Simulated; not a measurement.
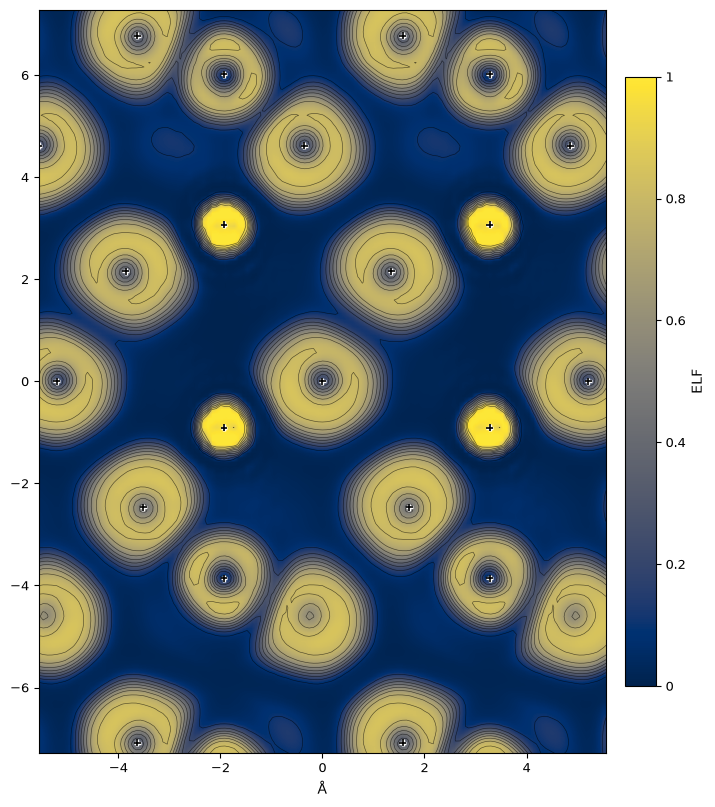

The ELF on a plane through atoms (crosses mark nuclei in the plane).

Computed with DFT r2SCAN, scalar-relativistic, plane waves, PAW.

Candidates:
A. Cu3Sn, a = 5.51 Å, b = 5.51 Å, c = 8.53 Å, α = 90.00°, β = 90.00°, γ = 120.00°. Space group P6₃/mmc; a cell that goes back to a database of computed crystals (as listed there, or changed since), not necessarily the ambient phase; computed without spin polarisation.
B. SiO2, a = 7.62 Å, b = 8.14 Å, c = 4.09 Å, α = 90.00°, β = 90.00°, γ = 90.00°. Space group Ama2; a cell that goes back to a database of computed crystals (as listed there, or changed since), not necessarily the ambient phase; computed pressure about 20 GPa in this cell.
C. LiNbO3, a = 5.21 Å, b = 5.21 Å, c = 13.86 Å, α = 90.00°, β = 90.00°, γ = 120.00°. Space group R-3; changed on purpose from its base cell (strain +0.000 along x and y, -0.025 along z, atoms carried along); not relaxed (largest force 0.5 eV/Å); computed pressure about 4 GPa in this cell.

Q: Which system is this?

A: Candidate C: LiNbO3 on the (100) plane of the conventional cell, which holds Li, Nb and O. Nb–O (1.88 Å): the ELF peaks at about 0.80 in the valence shell of O, 0.6 Å from its nucleus, and drops to about 0.30 between the two atoms (no localised pair shows between them). Li–O (2.13 Å): the ELF peaks at about 0.85 in the valence shell of O, 0.6 Å from its nucleus, and falls to about 0 next to Li (a largely ionic contact).

Time and hardware: 3 timed runs behind this (inputs of 10 to 16 atoms) took 9.4 s to 6.8 min of wall time each, on 2 threads of AMD EPYC 7R43 (Zen 3). Of these: r2SCAN single point (10 atoms), 9.4 s; r2SCAN cell relaxation (16 atoms), 6.8 min. Launch command: `dft run input.yaml --threads 2 --pin off --max-ram 5120MiB --backend cpu --events-out ev --progress --plain --runs-dir out`. This isn't a like-for-like benchmark. The hosts were shared, and the program was a development build.
